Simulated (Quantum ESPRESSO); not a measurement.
# ScIn3: 7 runs along one coordinate

System: ScIn3 (Pm-3m, 4 atoms in the cell).
Method: Kohn-Sham DFT of a periodic cell, PBE, SSSP 1.3 efficiency PBE, no spin polarisation (Quantum ESPRESSO 7.5).

The 7 runs differ only in the geometry, by an even scaling of the cell at fixed fractional positions. The structure derives from an entry of the Crystallography Open Database.

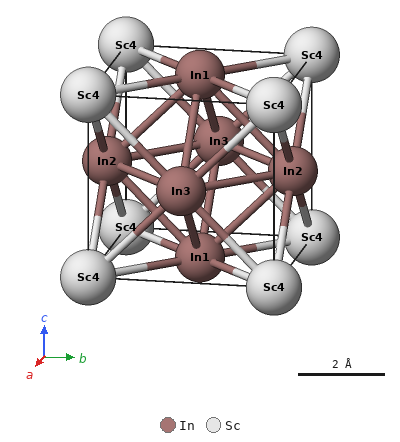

Figure 1. The structure of run 4 (ball-and-stick view of the cell of the calculation, seen slightly off an axis; atoms are numbered from 1 in the order of the input).

### Input file of run 4
```
&CONTROL
  calculation = 'scf'
  prefix = 'pwscf'
  outdir = './tmp'
  pseudo_dir = './pseudo'
  tprnfor = .true.
  tstress = .true.
  disk_io = 'low'
/
&SYSTEM
  ibrav = 0
  nat = 4
  ntyp = 2
  ecutwfc = 60
  ecutrho = 440
  nbnd = 34
  occupations = 'smearing'
  smearing = 'fd'
  degauss = 0.00367493
/
&ELECTRONS
  conv_thr = 8d-10
  electron_maxstep = 120
  mixing_beta = 0.5
/
ATOMIC_SPECIES
In   114.8180 In.pbe-dn-rrkjus_psl.0.2.2.UPF
Sc    44.9559 Sc_ONCV_PBE-1.0.oncvpsp.upf
CELL_PARAMETERS angstrom
   4.4600000000    0.0000000000    0.0000000000
   0.0000000000    4.4600000000    0.0000000000
   0.0000000000    0.0000000000    4.4600000000
ATOMIC_POSITIONS crystal
In     0.5000000000    0.5000000000    0.0000000000
In     0.5000000000    0.0000000000    0.5000000000
In     0.0000000000    0.5000000000    0.5000000000
Sc     0.0000000000    0.0000000000    0.0000000000
K_POINTS automatic
6 6 6 0 0 0
```

### File pp_density.in of run 4
```
&INPUTPP
  prefix = 'pwscf'
  outdir = './tmp'
  filplot = 'density.dat'
  plot_num = 0
/
&PLOT
  nfile = 1
  filepp(1) = 'density.dat'
  iflag = 3
  output_format = 6
  fileout = 'density.cube'
/
```

### File pp_potential.in of run 4
```
&INPUTPP
  prefix = 'pwscf'
  outdir = './tmp'
  filplot = 'potential.dat'
  plot_num = 11
/
&PLOT
  nfile = 1
  filepp(1) = 'potential.dat'
  iflag = 3
  output_format = 6
  fileout = 'potential.cube'
/
```

Command:
```bash
OMP_NUM_THREADS=1 pw.x -in pw.in > pw.out
OMP_NUM_THREADS=1 pp.x -in pp_density.in > pp_density.out
OMP_NUM_THREADS=1 pp.x -in pp_potential.in > pp_potential.out
```

Run 6 has the same physical settings and fractional positions; its lattice vectors (Å) are:
```
   4.518691    0.000000    0.000000
   0.000000    4.518691    0.000000
   0.000000    0.000000    4.518691
```

### Results, with one run withheld

```csv
run,volume per atom (Å³),"free energy per atom, from the lowest run given (meV)",pressure (GPa)
1,20.848,60.30,8.46
2,21.292,39.17,6.54
3,21.736,23.10,4.82
4,22.179,11.60,3.26
5,22.623,4.19,1.86
6,23.066,?,?
7,23.510,0.00,−0.50
```

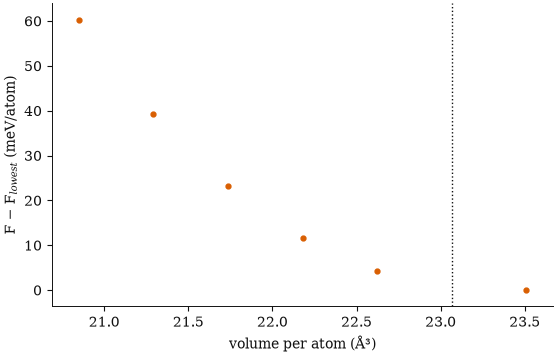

Figure 2. Free energy per atom of the runs given; the dotted line marks run 6.

What should run 6 give?

A cubic polynomial in V^(−2/3) (the Birch–Murnaghan form), fitted to the 6 runs given, misses them by at most 0.01 meV per atom. With x = V^(−2/3) − 0.12736 Å⁻², it reads F = 15.702 + 6462.1 x + 6.6342e+05 x² + 1.4027e+06 x³ (meV per atom). At run 6 it gives 0.44 meV per atom, and the run itself gives 0.44. The slope of the fit gives a pressure −dF/dV of 0.74 GPa there, and the run prints 0.61 GPa. The two needn't agree exactly: the fit is approximate, and the printed stress carries an error of its own. The fit has its minimum at 23.349 Å³ per atom, where V d²F/dV² gives 58.7 GPa: the bulk modulus at this level, since symmetry fixes the shape and the positions.

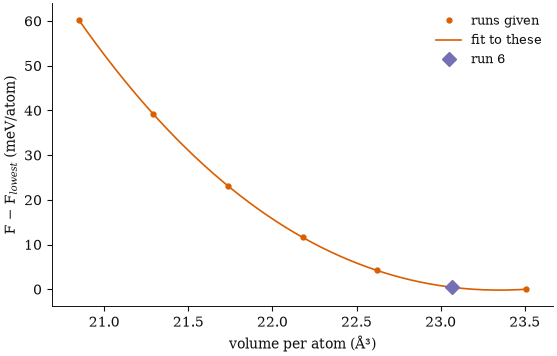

Figure 3. The fit and the withheld run.

### Some lines of the output (run 6)
```
[...]
     number of k points=    20  Fermi-Dirac smearing, width (Ry)=  0.0037
     total energy              =    -526.46750773 Ry
     total energy              =    -526.47615061 Ry
     total energy              =    -526.48418727 Ry
     total energy              =    -526.48519218 Ry
     total energy              =    -526.48529599 Ry
     total energy              =    -526.48530537 Ry
     total energy              =    -526.48530562 Ry
     total energy              =    -526.48530565 Ry
     the Fermi energy is    11.6290 ev
!    total energy              =    -526.48530565 Ry
     The total energy is F=E-TS. E is the sum of the following terms:
     Computing stress (Cartesian axis) and pressure
          total   stress  (Ry/bohr**3)                   (kbar)     P=        6.08
```

Timing: 7 timed runs behind this (PBE single point; inputs of 4 atoms) took 72 to 86 s of wall time each (median 78 s), on one thread of Arm Neoverse V1. The hosts were shared, so the times are rough.
